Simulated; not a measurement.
Geometry relaxation, with input and output: HfS₃ (part 2 of 2)

HfS₃ (8 atoms in the cell); DFT r2SCAN, scalar-relativistic, plane waves, PAW, no spin polarisation; cutoff 500 eV, 6×8×4 k-mesh, Gaussian smearing of 0.02 eV. The structure derives from a Materials Project entry.

Geometry of the input (Å; fractional positions):
```
5.1340  0.0000  0.0000
0.0000  3.5989  0.0000
-1.2059  0.0000  9.0895
Hf 0.2856  0.7500  0.6514
Hf 0.7144  0.2500  0.3486
S  0.8757  0.7500  0.1782
S  0.1243  0.2500  0.8218
S  0.2377  0.2500  0.4481
S  0.7623  0.7500  0.5519
S  0.5272  0.2500  0.8220
S  0.4728  0.7500  0.1780
```

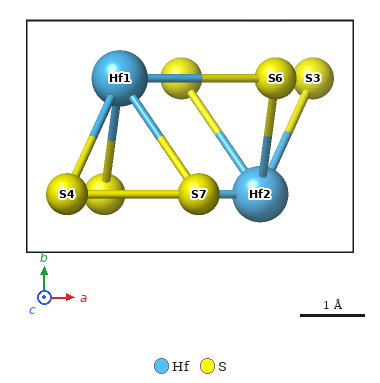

Figure 1. The geometry at step 2 of the log (ball-and-stick view of the cell of the calculation, along the c axis; atoms are numbered from 1 in the order of the input).

The program's output, continued
```
SCF iter   1: F=—  HF=-36911.991546 eV  |F-HF|=—  |Δ(HF+E_count)|=         —  Δρ=5.82e-4  dr2=3.73e-4  dr2_τ=3.42e-3  ethr=4.96e-7  ⟨swp⟩=3.0  Hψ=15350  notcnv=0
preconditioner: auto → Resta (q_TF=auto, 2.445 Å⁻¹)  ε∞=5.0  [insulator: Δε(μ)=1.476 eV  Ē_g=12.048 eV  σ=0.020 eV  W_gap=1.00  n_scr=40 (ndim 8)  ℏωp=24.2 eV  f_vac=0.075  D(μ)=0.00/eV (n_scr^D=0)  ε∞_Penn≈5.0]
SCF iter   2: F=—  HF=-36911.992856 eV  |F-HF|=—  |Δ(HF+E_count)|=   1.31e-3  Δρ=3.07e-4  dr2=8.57e-5  dr2_τ=6.89e-6  ethr=4.24e-7  ⟨swp⟩=2.0  Hψ=6931  notcnv=0
SCF iter   3: F=—  HF=-36911.992951 eV  |F-HF|=—  |Δ(HF+E_count)|=   9.52e-5  Δρ=5.81e-5  dr2=6.38e-6  dr2_τ=6.23e-7  ethr=9.74e-8  ⟨swp⟩=2.6  Hψ=6057  notcnv=0
SCF iter   4: F=—  HF=-36911.992952 eV  |F-HF|=—  |Δ(HF+E_count)|=   8.73e-7  Δρ=2.52e-5  dr2=9.73e-7  dr2_τ=1.34e-7  ethr=7.26e-9  ⟨swp⟩=2.0  Hψ=6641  notcnv=0
SCF iter   5: F=—  HF=-36911.992952 eV  |F-HF|=—  |Δ(HF+E_count)|=   5.51e-9  Δρ=1.02e-5  dr2=1.73e-7  dr2_τ=1.74e-8  ethr=1.11e-9  ⟨swp⟩=2.0  Hψ=6790  notcnv=0
SCF iter   6: F=-36911.992952 eV  HF=-36911.992952 eV  |F-HF|=1.65e-8  |Δ(HF+E_count)|=   2.25e-8  Δρ=4.05e-6  dr2=2.74e-8  dr2_τ=9.68e-10  ethr=9.79e-11  ⟨swp⟩=8.9  Hψ=25647  notcnv=0
SCF 4 converged in 6 iterations: F = -36911.992952 eV  dr2 = 2.74e-8
relax step   4: F+E_penalty+E_count = -36911.99295204 eV  Δ(F+E_penalty+E_count) = -4.159e-4 eV  max|allowed force component| = 3.968e-3 eV/Å  Δτ_max = 0.0055 Å  P = -0.002 GPa  Ω = 169.771 Å³  energy of the carried Pulay correction = -2.060e-4 eV  (6 SCF iters, dr2 threshold 8.61e-8 eV, accepted)
Initial wavefunctions: pseudopotential atomic-orbital guess (no wavefunctions were taken with the density)
iter 1 solved again at ethr=1.29e-7 eV; its pass at ethr=3.10e-3 eV (dr2=1.13e-4 eV) is discarded
SCF iter   1: F=—  HF=-36911.993072 eV  |F-HF|=—  |Δ(HF+E_count)|=         —  Δρ=9.19e-6  dr2=4.01e-8  dr2_τ=5.77e-8  ethr=1.29e-7  ⟨swp⟩=3.0  Hψ=24573  notcnv=0
eigensolver tolerance schedule: the retry pair's looser diagonalisation over-reported the residual by 2828.67 of it (diagonalisation noise at 0.13 of the residual, at the tolerance the schedule requests for it); recorded, not acted on — ethr = c·dr2/N_el stays at c = 1.0e-1
preconditioner: auto → Resta (q_TF=auto, 2.445 Å⁻¹)  ε∞=5.0  [insulator: Δε(μ)=1.477 eV  Ē_g=12.048 eV  σ=0.020 eV  W_gap=1.00  n_scr=40 (ndim 8)  ℏωp=24.2 eV  f_vac=0.075  D(μ)=0.00/eV (n_scr^D=0)  ε∞_Penn≈5.0]
SCF iter   2: F=—  HF=-36911.993166 eV  |F-HF|=—  |Δ(HF+E_count)|=   9.39e-5  Δρ=4.98e-6  dr2=1.75e-8  dr2_τ=8.01e-9  ethr=4.55e-11  ⟨swp⟩=3.0  Hψ=8717  notcnv=0
SCF iter   3: F=—  HF=-36911.993166 eV  |F-HF|=—  |Δ(HF+E_count)|=   3.91e-8  Δρ=2.00e-6  dr2=4.56e-9  dr2_τ=8.47e-10  ethr=1.99e-11  ⟨swp⟩=2.2  Hψ=5070  notcnv=0
SCF iter   4: F=—  HF=-36911.993166 eV  |F-HF|=—  |Δ(HF+E_count)|=   6.79e-9  Δρ=4.93e-7  dr2=4.53e-10  dr2_τ=9.16e-11  ethr=5.18e-12  ⟨swp⟩=2.0  Hψ=6594  notcnv=0
SCF iter   5: F=—  HF=-36911.993166 eV  |F-HF|=—  |Δ(HF+E_count)|=  7.28e-12  Δρ=2.73e-7  dr2=9.17e-11  dr2_τ=1.83e-11  ethr=1.00e-12  ⟨swp⟩=2.1  Hψ=6554  notcnv=0
SCF iter   6: F=-36911.993166 eV  HF=-36911.993166 eV  |F-HF|=1.46e-11  |Δ(HF+E_count)|=  8.73e-11  Δρ=9.72e-8  dr2=1.68e-11  dr2_τ=2.32e-12  ethr=1.00e-12  ⟨swp⟩=6.1  Hψ=17656  notcnv=0
SCF 5 converged in 6 iterations: F = -36911.993166 eV  dr2 = 1.68e-11
relax step   5: F+E_penalty+E_count = -36911.99316610 eV  Δ(F+E_penalty+E_count) = -2.141e-4 eV  max|allowed force component| = 3.950e-3 eV/Å  Δτ_max = 0.0000 Å  P = -0.001 GPa  Ω = 169.771 Å³  stress off target by 2.56e-2 GPa  SCF on the basis re-selected at this cell (its energy is not comparable with the rows above)  (6 SCF iters)
basis re-selected at this cell: Δ(F+E_penalty+E_count) = -2.141e-4 eV, ΔP = +0.001 GPa vs the last step (what re-selecting the basis moved, of the pressure what is left beyond the Pulay correction that the steps carried, after the strain that the cell walked since its last selection, with what the two solves' SCF thresholds leave and, on support functions, any second-order correction that the steps lacked; it is no measure of the basis error at this ecutwfc). This SCF's stress stands 2.56e-2 GPa from its target on what of the cell is left free (relax.cell.stress_tol is 5.00e-2 GPa) and its largest allowed force component is 3.95e-3 eV/Å (relax.f_tol is 5.00e-3 eV/Å): within both
SCF converged after 6 iterations
Free energy (F): -36911.993166 eV
Harris-Foulkes:  -36911.993166 eV  (|F-HF|=1.46e-11)
Internal energy: -36911.993166 eV  (E = F + TS)
E sigma→0 (E₀):  -36911.993166 eV
Fermi energy:    9.089234 eV
--- Per-component energies (eV) ---
  E_band       = -472.420135
  E_kinetic    = 1483.193508
  E_local      = -18292.412532  (includes V_loc(G=0)·N_el)
  E_nonlocal   = -2326.793054
  E_hartree    = 8470.548783
  E_xc         = -1117.077186
  E_vxc        = -1153.035078  (∫ρ·V_xc dr)
  E_paw        = -17557.643071  (= ΣΔE_a)
  E_vpaw       = 2820.380489  (= ΣTr[D̂ρ^β])
  E_aug_tail   = 0.000004  (compensation charges beyond the density's cutoff)
  E_vtau       = 55.148784  (kinetic-family band-sum trace: ∫τ·v_τ [+ j·A + Jᵃ·Aᵃ] dr)
  E_ewald      = -7571.794061
  E_core_change = -0.015557  (= ΣΔE_core)
  E_smearing   = -0.000000  (= −TS)
  E_closure    = -0.000000  (closes the sum)
  Σ components = -36911.993166   (vs F -36911.993166, Δ=0.00e0)
--- Forces (eV/Å), atoms counted from 1 ---
  atom   1  Hf    -0.00128344    -0.00000000    -0.00200106
  atom   2  Hf     0.00128344     0.00000000     0.00200106
  atom   3  S     -0.00132039     0.00000000    -0.00040240
  atom   4  S      0.00132039    -0.00000000     0.00040240
  atom   5  S      0.00017292    -0.00000000    -0.00395040
  atom   6  S     -0.00017292     0.00000000     0.00395040
  atom   7  S     -0.00102024     0.00000000     0.00143451
  atom   8  S      0.00102024    -0.00000000    -0.00143451
  max |Σ_I F_I| component: 2.17e-19 eV/Å
--- Stress (GPa, compression-positive) ---
       -0.025493       0.000000       0.001326
        0.000000       0.024334      -0.000000
        0.001326      -0.000000      -0.002086
  P = ⅓ Tr σ = -0.0011 GPa (-0.011 kbar)
--- Band table (eV; the first three rows and the last of 70) ---
  k-point 0: bands = ["-55.1119", "-55.1111", "-23.2019", "-23.1748", "-23.0843", "-23.0772", "-23.0316", "-23.0132", "-7.4046", "-7.1612", "-4.8614", "-3.8034", "-3.5709", "-3.5690", "-3.5594", "-3.5449", "-3.5384", "-3.5351", "-3.5316", "-3.5314", "-3.5282", "-3.5245", "-3.5178", "-3.4987", "-3.4972", "-3.2314", "-2.0898", "-2.0728", "2.4603", "2.7612", "3.3847", "3.7408", "3.9063", "4.7318", "4.8526", "5.9111", "6.2398", "7.2532", "7.7282", "7.9259", "7.9673", "8.0896", "8.1849", "8.3506", "9.8991", "10.5418", "12.4433", "12.5098", "12.9114", "13.1008", "13.2074", "13.3440", "13.3649"]
  k-point 1: bands = ["-55.1119", "-55.1111", "-23.2018", "-23.1748", "-23.0843", "-23.0772", "-23.0316", "-23.0132", "-7.3721", "-7.2000", "-4.8519", "-3.8035", "-3.5709", "-3.5691", "-3.5601", "-3.5429", "-3.5384", "-3.5350", "-3.5316", "-3.5314", "-3.5282", "-3.5245", "-3.5176", "-3.4987", "-3.4972", "-3.2317", "-2.0914", "-2.0713", "2.5012", "2.7688", "3.0442", "3.7432", "4.2856", "4.7394", "4.8394", "5.9680", "6.2572", "7.0709", "7.6653", "7.9712", "7.9939", "8.0850", "8.1645", "8.3323", "9.8573", "10.5935", "12.4327", "12.5171", "12.9276", "13.0430", "13.2432", "13.2705", "13.3539"]
  k-point 2: bands = ["-55.1119", "-55.1111", "-23.2018", "-23.1748", "-23.0843", "-23.0772", "-23.0316", "-23.0132", "-7.2965", "-7.2819", "-4.8425", "-3.8037", "-3.5709", "-3.5691", "-3.5606", "-3.5410", "-3.5385", "-3.5349", "-3.5315", "-3.5315", "-3.5282", "-3.5245", "-3.5173", "-3.4987", "-3.4972", "-3.2321", "-2.0928", "-2.0699", "2.6173", "2.7077", "2.8251", "3.7434", "4.5442", "4.7495", "4.8240", "6.0796", "6.2748", "6.8164", "7.6513", "7.9764", "8.0201", "8.0776", "8.1455", "8.3197", "9.8278", "10.6316", "12.4226", "12.5244", "12.9645", "12.9897", "13.2145", "13.2597", "13.3453"]
  k-point 69: bands = ["-55.1076", "-55.1076", "-23.2406", "-23.2406", "-23.1554", "-23.1554", "-23.0101", "-23.0101", "-6.7233", "-6.7233", "-3.9162", "-3.9162", "-3.5934", "-3.5934", "-3.5655", "-3.5655", "-3.5481", "-3.5481", "-3.5297", "-3.5297", "-3.5187", "-3.5187", "-3.5052", "-3.5052", "-3.3798", "-3.3798", "-2.6028", "-2.6028", "2.7759", "2.7759", "4.3567", "4.3567", "4.9550", "4.9550", "5.0114", "5.0114", "5.4062", "5.4062", "6.4299", "6.4299", "6.7693", "6.7693", "7.2891", "7.2891", "10.5081", "10.5081", "12.3353", "12.3353", "12.7273", "12.7273", "13.2706", "13.2706", "14.0120"]
--- Relaxed structure (4 steps of the walk, 4 accepted, 1 SCFs on fresh bases) ---
  F+E_penalty+E_count = -36911.99316610 eV   max|allowed force component| = 3.950e-3 eV/Å   (the final SCF, on the basis selected at the relaxed cell)
  cell:  # Å, volume = 169.7713 Å³
    - [5.14252728932895, -1.5552987414511925e-18, 0.0033697437351467474]
    - [-1.0902469623029142e-18, 3.6087045216263385, 2.1804939246058257e-18]
    - [-1.2019162129397964, 5.872433151813087e-18, 9.147429203087734]
  atoms:
    - { symbol: Hf, position: [0.28503557393791074, 0.7500000000000001, 0.6507879921893263] }
    - { symbol: Hf, position: [0.7149644260620892, 0.25000000000000006, 0.3492120078106738] }
    - { symbol: S, position: [0.8770426049524299, 0.7500000000000001, 0.17921607138135215] }
    - { symbol: S, position: [0.12295739504757008, 0.25000000000000006, 0.8207839286186481] }
    - { symbol: S, position: [0.23795982650514735, 0.25000000000000006, 0.4483650156759523] }
    - { symbol: S, position: [0.7620401734948528, 0.7500000000000001, 0.5516349843240478] }
    - { symbol: S, position: [0.5268637628884185, 0.25000000000000006, 0.8205531248973816] }
    - { symbol: S, position: [0.47313623711158176, 0.7500000000000001, 0.17944687510261856] }
```

Trajectory as extended XYZ (Å, eV, eV/Å), 5 frames, from step=1 to step=5
```
8
Lattice="5.1340 0.0000 0.0000 0.0000 3.5989 0.0000 -1.2059 0.0000 9.0895" Properties=species:S:1:pos:R:3:forces:R:3 step=1 energy=-36911.98882 pressure_GPa=0.87
Hf    0.6807    2.6992    5.9205   -0.0019   0.0000  -0.0311
Hf    3.2474    0.8997    3.1690    0.0019   0.0000   0.0311
S     4.2811    2.6992    1.6196    0.1635   0.0000  -0.0614
S    -0.3530    0.8997    7.4699   -0.1635   0.0000   0.0614
S     0.6800    0.8997    4.0730    0.0061   0.0000  -0.0553
S     3.2481    2.6992    5.0165   -0.0061   0.0000   0.0553
S     1.7153    0.8997    7.4711    0.1639   0.0000   0.0524
S     2.2129    2.6992    1.6184   -0.1639   0.0000  -0.0524
8
Lattice="5.1513 0.0000 0.0024 0.0000 3.6194 0.0000 -1.2057 0.0000 9.1382" Properties=species:S:1:pos:R:3:forces:R:3 step=2 energy=-36911.99089 pressure_GPa=-0.48
Hf    0.6833    2.7146    5.9519    0.0021   0.0000  -0.0112
Hf    3.2624    0.9049    3.1888   -0.0021   0.0000   0.0112
S     4.2983    2.7146    1.6316    0.0279   0.0000   0.0415
S    -0.3527    0.9049    7.5091   -0.0279   0.0000  -0.0415
S     0.6866    0.9049    4.0974   -0.0158   0.0000   0.0285
S     3.2591    2.7146    5.0432    0.0158   0.0000  -0.0285
S     1.7224    0.9049    7.5081    0.0244   0.0000  -0.0443
S     2.2233    2.7146    1.6325   -0.0244   0.0000   0.0443
8
Lattice="5.1464 0.0000 0.0038 0.0000 3.6099 0.0000 -1.2020 0.0000 9.1418" Properties=species:S:1:pos:R:3:forces:R:3 step=3 energy=-36911.99254 pressure_GPa=-0.01
Hf    0.6854    2.7074    5.9464   -0.0003   0.0000   0.0262
Hf    3.2590    0.9025    3.1993    0.0003   0.0000  -0.0262
S     4.2968    2.7074    1.6452   -0.0150   0.0000  -0.0077
S    -0.3524    0.9025    7.5004    0.0150   0.0000   0.0077
S     0.6847    0.9025    4.0943    0.0108   0.0000   0.0371
S     3.2598    2.7074    5.0513   -0.0108   0.0000  -0.0371
S     1.7255    0.9025    7.4997   -0.0176   0.0000   0.0066
S     2.2189    2.7074    1.6459    0.0176   0.0000  -0.0066
8
Lattice="5.1425 0.0000 0.0034 0.0000 3.6087 0.0000 -1.2019 0.0000 9.1474" Properties=species:S:1:pos:R:3:forces:R:3 step=4 energy=-36911.99295 pressure_GPa=-0.00
Hf    0.6836    2.7065    5.9540   -0.0013   0.0000  -0.0020
Hf    3.2570    0.9022    3.1968    0.0013   0.0000   0.0020
S     4.2948    2.7065    1.6423   -0.0013   0.0000  -0.0004
S    -0.3542    0.9022    7.5085    0.0013   0.0000   0.0004
S     0.6848    0.9022    4.1022    0.0002   0.0000  -0.0040
S     3.2558    2.7065    5.0486   -0.0002   0.0000   0.0040
S     1.7232    0.9022    7.5077   -0.0010   0.0000   0.0014
S     2.2174    2.7065    1.6431    0.0010   0.0000  -0.0014
8
Lattice="5.1425 0.0000 0.0034 0.0000 3.6087 0.0000 -1.2019 0.0000 9.1474" Properties=species:S:1:pos:R:3:forces:R:3 step=5 energy=-36911.99317 pressure_GPa=-0.00
Hf    0.6836    2.7065    5.9540   -0.0013   0.0000  -0.0020
Hf    3.2570    0.9022    3.1968    0.0013   0.0000   0.0020
S     4.2948    2.7065    1.6423   -0.0013   0.0000  -0.0004
S    -0.3542    0.9022    7.5085    0.0013   0.0000   0.0004
S     0.6848    0.9022    4.1022    0.0002   0.0000  -0.0040
S     3.2558    2.7065    5.0486   -0.0002   0.0000   0.0040
S     1.7232    0.9022    7.5077   -0.0010   0.0000   0.0014
S     2.2174    2.7065    1.6431    0.0010   0.0000  -0.0014
```

Results in brief

- outcome: converged
- space group (tolerance 0.01 Å): P2₁/m (11)
- electrons treated: 88
- free energy: −36911.9932 eV
- Fermi energy: 9.089 eV
- gap on the k-point mesh: 1.48 eV
- pressure: 0.00 GPa
- final volume: 169.77 Å³
- largest force (length of the vector) at the end: 0.004 eV/Å
- final cell: a = 5.143 Å, b = 3.609 Å, c = 9.226 Å, α = 90.00°, β = 97.45°, γ = 90.00°
- hardware: 2 threads of AMD EPYC (Zen 3), 32 GiB of memory available, shared host
- wall time: 2.7 min (CPU time 5.3 min)
- peak memory: 1.2 GiB

Spin–orbit coupling is left out, which matters for Hf.
